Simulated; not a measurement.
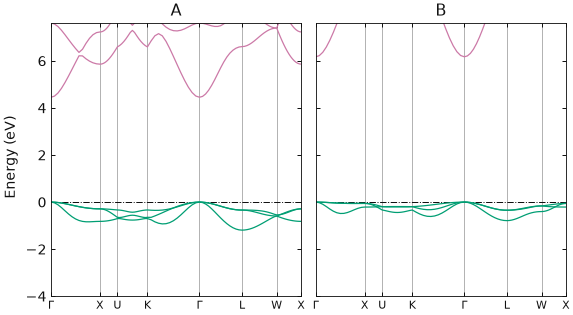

Band structures of two compounds with space group Fm-3m and 2 atoms in the cell that differ in one element, each in its own cell. Zero is the valence-band top, or the Fermi level for a metal. Method: DFT, PBE, PAW with the program's default frozen-core files, scalar-relativistic, no spin polarisation.

> Which panel is which compound? They are KF and KBr.

A is KBr; B is KF. Gaps along the path: KF 6.17 eV (direct), at 19.1 Å³ per atom; KBr 4.45 eV (direct), at 35.7 Å³ per atom. Going from F to the heavier Br narrows the gap by 1.72 eV.

Time and hardware: of two timed runs behind this (inputs of 2 atoms), the shorter took 9.1 s of wall time and the longer 9.9 s, on one thread of Arm Neoverse V1. The hosts were shared, and the program was a development build.
